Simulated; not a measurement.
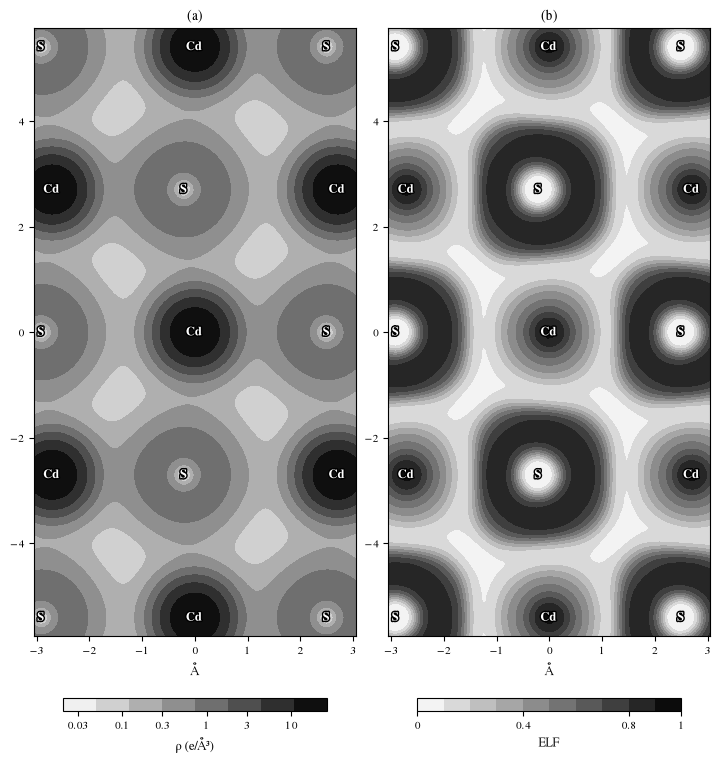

Figure 1: CdS. (a) valence pseudo-density; (b) ELF on the (11̄0) plane of the conventional cell.

Space group I4mm; a structure from a database of computed crystals, not necessarily the ambient phase; changed on purpose from its base cell (mode 4 frozen in at -0.162 Å, equal normal strain along x, y and z -0.0083); not relaxed (largest force 0.6 eV/Å); computed pressure about 4 GPa in this cell.

All numbers below come from an electronic-structure code, DFT r2SCAN, scalar-relativistic, plane waves, PAW.

Interpret the plot.

The section cuts through Cd and S sites.
Cd–S (2.50 Å): ρ at the midpoint is about 0.43 e/Å³; the ELF peaks at about 0.85 in the valence shell of S, 0.8 Å from its nucleus, and is about 0.30 at the midpoint.
Cd–S (2.71 Å): ρ at the midpoint is about 0.29 e/Å³; the ELF peaks at about 0.85 in the valence shell of S, 0.8 Å from its nucleus, and drops to about 0.10 between the two atoms.
Between the atoms the lowest density in this plane is 0.07 e/Å³.
The features right at Cd lie inside the PAW spheres, where the map follows smoothed inner orbitals and isn't to be read closely.

Timing: the r2SCAN single point behind this (2 atoms in its input) took 11 s on one thread of Intel Xeon Platinum 8488C (Sapphire Rapids). The command was `dft run input.yaml --threads 1 --pin off --max-ram 2048MiB --backend cpu --events-out ev --progress --plain --runs-dir out`. The host was shared, and the program was a development build.
